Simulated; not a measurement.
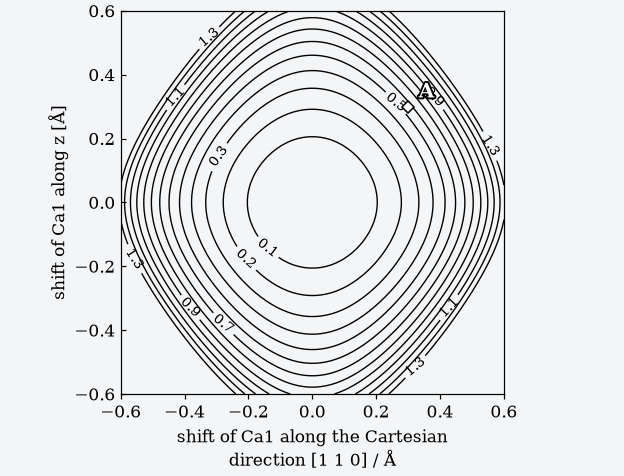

CaF2 (Fm-3m, No. 225; 3 atoms in the cell). 
- Atom Ca1 is moved over a plane while all other atoms and the cell stay fixed (its periodic images move with it) (x, y and z along the cube axes).
- First axis: shift of Ca1 along the Cartesian direction [1 1 0]. Second axis: shift of Ca1 along z.
- The scan uses a 5 × 5 grid; 9 points were computed and 16 follow by symmetry.
- Points are written as (first, second).
- Energies are in eV per cell, from the lowest grid point.
- The reference cell is the one listed in the database, not relaxed at this level.
- Method: DFT r2SCAN, scalar-relativistic, plane waves, PAW. Settings: cutoff 500 eV, k-mesh 8×8×8, gaussian smearing 0.05 eV, no spin polarisation.

In the figure: contour lines labelled in eV (none above 1.3), the point A. Between grid points the surface is interpolated.

**Which way does the force act at A, and how strong is it?**

A, at (0.3 Å, 0.3 Å), is not a stationary point. The computed force is 3.5 eV/Å in the plane, pointing down and left in the picture (components −2.6 and −2.2 eV/Å).
